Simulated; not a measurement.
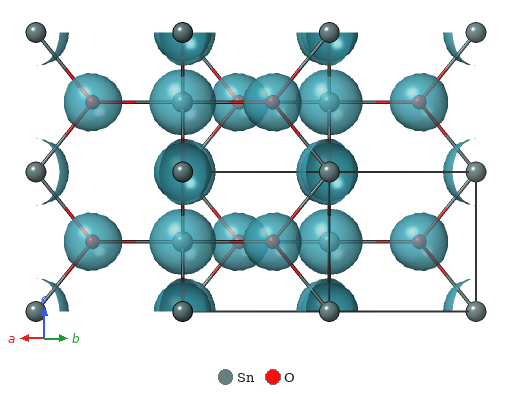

Figure 1: SnO$_{2}$. Isosurface of the valence pseudo-density at 1.5 e/Å³ (cyan), seen along [110]. Sticks mark near contacts.

Space group P4₂/mnm.

The calculation used Kohn-Sham DFT of a periodic cell, HSE06, built-in PAW.

Q: Which contacts does the surface bridge?

A: At this value the density breaks into separate islands; it holds about 60 % of the electrons treated as valence (semicore included). It bridges none of the near contacts. It is pinched off along the sampled Sn–O (2.05 Å) contacts. On the grid the lowest density along these lines, outside the cores, is 0.68 e/Å³ (Sn–O, 2.05 Å).

Q: Metal or insulator at this level of theory?

A: It is gapped, with a Kohn–Sham gap of 3.0 eV at the computed k-points (the band edges may lie off the mesh, which would make the gap smaller).

A run of the HSE06 band structure behind this (6 atoms in its input) took 75 s (wall time) on one NVIDIA H100 GPU, with 2 threads of AMD EPYC 7R13 (Zen 3). The host was shared with other jobs. The program was a development build.
